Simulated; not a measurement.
Read the following structure.

```
Sn O
1.0
     3.93785    0.00000    0.00000
     0.00000    3.93785    0.00000
     0.00000    0.00000    4.57355
Sn O
2 2
Direct
  0.00000 0.00000 0.00004
  0.50000 0.50000 0.53929
  0.00000 0.50000 0.72993
  0.50000 0.00000 0.72993
```

> What crystal do these data define?

The formula is SnO. The structure has P4mm (No. 99) symmetry and a primitive tetragonal lattice. In the cell are 2 Sn, 2 O, which makes 2 formula units. Sn is coordinated by four O at 2.15 to 2.32 Å. The coordination shell of O holds four Sn in a distorted tetrahedral arrangement at 2.15 to 2.32 Å. The contacts within bonding distance build SnO layers parallel to (001).

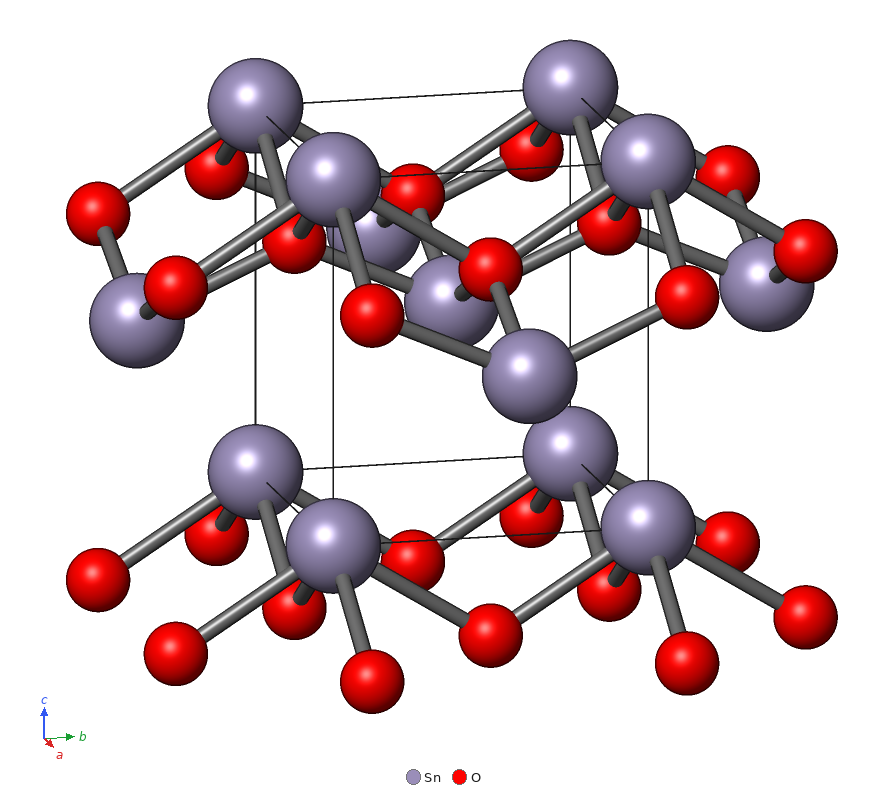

This ball-and-stick model is shown slightly off an axis. Lines trace the edges of the conventional unit cell. Atoms of adjacent cells appear where they bond to atoms in the box. Colours: tin purple, oxygen red.

The initial geometry was a structure as deposited in the Crystallography Open Database. The cell was then strained or its atoms displaced on purpose. It went into a calculation with the program.

At this level of theory the cell isn't at rest (forces up to 2.3 eV/Å), so its distances can differ from those at equilibrium, the more so the softer the solid.

Run time: the PBE single point behind this (4 atoms in its input) took 29 s of wall time on one thread (processor not recorded). The command was `dft run input.yaml --threads 1 --pin off --max-ram 1331MiB --backend cpu --events-out ev --progress --plain --runs-dir out`. The program was a development build.
